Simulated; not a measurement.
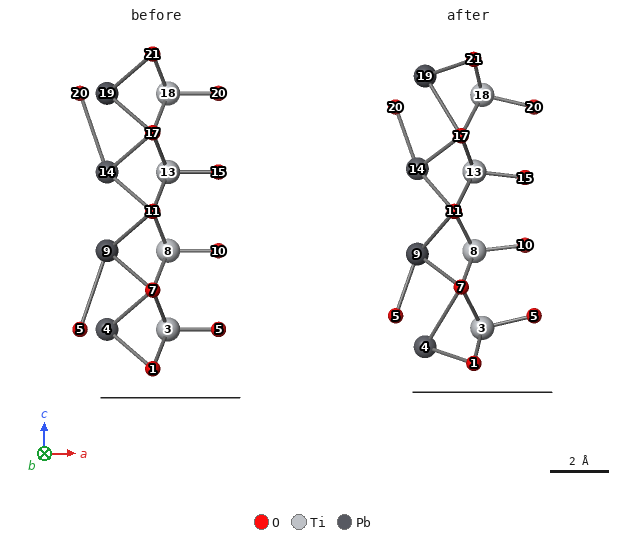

The structure of a slab of composition Ti2Pb2O7 (cut from the P4mm phase) before (left) and after (right) a relaxation, at one scale.

Style: ball-and-stick. Shown: the cell of the calculation, outlined in the plane, without the vacuum, along the b axis.

The slab is the (1 1 0) face of TiPbO3.

The calculation used DFT PBE, scalar-relativistic, plane waves, PAW. Set-up: plane-wave cutoff 420 eV; k-point mesh 6 × 5 × 1; occupations gaussian; smearing width 0.05 eV; no spin polarisation; dipole correction; atoms relaxed in a fixed cell; force threshold 0.02 eV/Å; at most 60 steps.

Question: Describe what moved and what it gained.

Answer: After 10 accepted moves (12 points after the start) the energy has fallen by 1.614 eV per cell of the calculation. Largest force component: 2.2 eV/Å at the start, 0.016 eV/Å at the end. The line search rejected the trial step at point 8 of the run, counted from 0. 1 step only repeated the SCF at the same geometry. The largest moves relative to the structure's centre, 0.63 Å, are those of Pb atoms. Largest moves by element: Pb 0.63 Å, O 0.49 Å, Ti 0.20 Å. The cell doesn't change. Some distances before and after: O–Pb 2.870 → 2.257 Å, O–Pb 2.484 → 2.767 Å, O–Pb 2.484 → 2.268 Å, O–Ti 1.992 → 1.815 Å. Bond angles that change, for instance: Pb–O–Pb 101.2° → 115.0°, Ti–O–Pb 99.7° → 113.2°, O–Pb–O 66.2° → 76.7°.

Timing: the PBE relaxation behind this (22 atoms in its input) needed 8.3 min on 4 threads of Arm Neoverse V2, with a peak memory of 2.2 GiB. The command was `dft run input.yaml --threads 4 --pin off --max-ram 9216MiB --backend cpu --events-out ev --progress --plain --runs-dir out`. The host was shared, so the time is rough. The program was a development build.
